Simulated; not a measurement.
The coordinates of a crystal:

```
CELL_PARAMETERS angstrom
3.19974 0.00000 0.00000
-1.59987 2.77106 0.00000
0.00000 0.00000 5.30562
ATOMIC_POSITIONS crystal
B 0.66667 0.33333 0.50038
B 0.33333 0.66667 0.00038
P 0.66667 0.33333 0.87462
P 0.33333 0.66667 0.37462
```

Summarise the structure in words.

The stoichiometry is BP. The atoms follow space group P6_3mc (No. 186); the Bravais lattice is primitive hexagonal. Prototype: wurtzite. One cell contains 2 B, 2 P, 4 atoms in all. Each B has four P in a tetrahedral arrangement at 1.96 to 1.99 Å. P is linked to four B in a tetrahedral arrangement at 1.96 to 1.99 Å. The bonds build a three-dimensional framework.

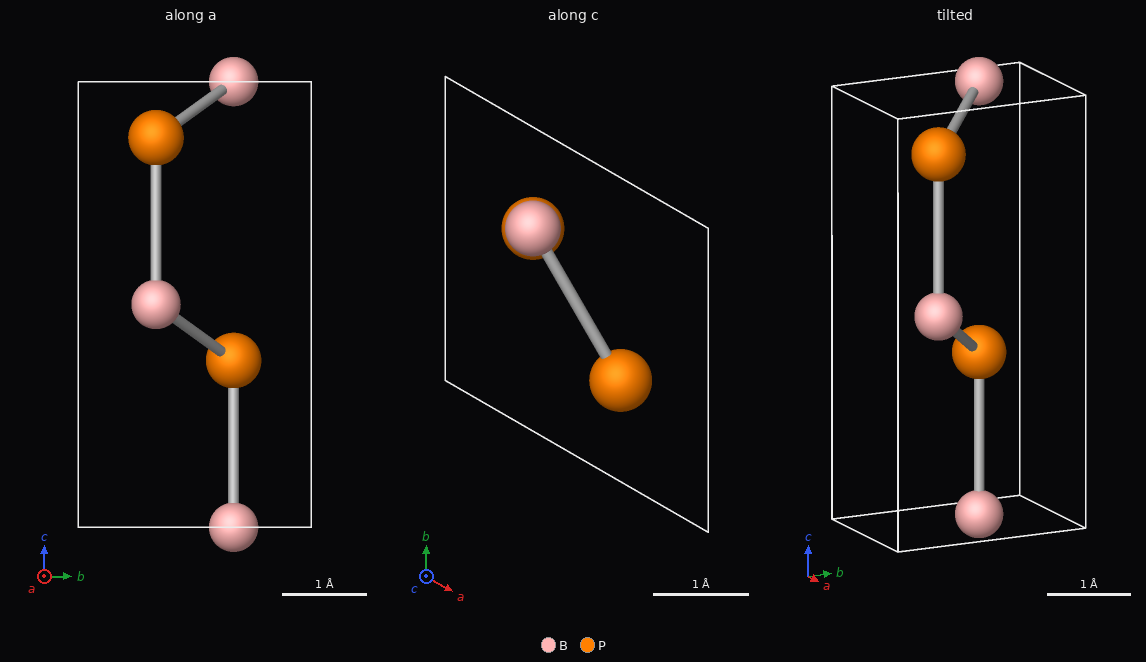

Ball-and-stick representation of a periodic structure, projected along the a axis, along the c axis and slightly off an axis. The lines enclose the conventional unit cell; boundary atoms appear with their images. Colours: boron pink, phosphorus orange.

Starting structure: a structure listed in the Materials Project. Earlier steps of the study may have refined or changed the cell and positions. The program was used for an electronic-structure calculation on it.
